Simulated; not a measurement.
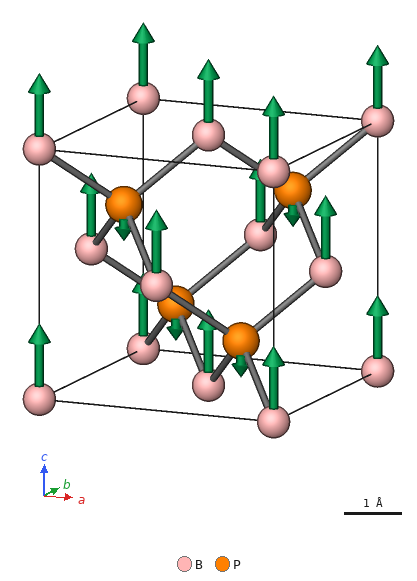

The lowest optical mode of crystalline BP, space group F-43m (No. 216), at the zone centre. The green arrows give the relative displacements of the atoms. Style: ball-and-stick. Shown: the conventional cell (4 times the calculation's cell), slightly off an axis. Lengths and directions refer to the drawn axes.

Computed with DFT PBEsol, scalar-relativistic, plane waves, PAW. Set-up: plane-wave cutoff 420 eV; k-point mesh 10 × 10 × 10; occupations fixed; no spin polarisation.

Frequencies are those without the non-analytic (LO–TO) term.

Q: Is this crystal at a minimum with respect to the drawn distortion?

A: Yes: this softest mode has a real frequency, and so have all others here. That speaks for this wave vector alone: the rest of the zone isn't judged here. This is the T₂ mode (triply degenerate; one member of the set is drawn) at 811 cm⁻¹, the only optical level, infrared- and Raman-active by symmetry. The B sublattice moves against the P sublattice, along c; the kinetic energy is shared as B 74 %, P 26 %. Its infrared intensity is 2.7 (D/Å)²/amu for the set. The value is the transverse one; the longitudinal partner lies at 817 cm⁻¹.

Time and hardware: a run of the PBEsol phonon calculation behind this took 90 s (wall time) on one thread of Intel Xeon Platinum 8488C (Sapphire Rapids), with a peak memory of 0.61 GiB. Launch command: `dft run input.yaml --threads 1 --pin off --max-ram 4096MiB --backend cpu --events-out ev --progress --plain --runs-dir out`. The host was shared, and the program was a development build.
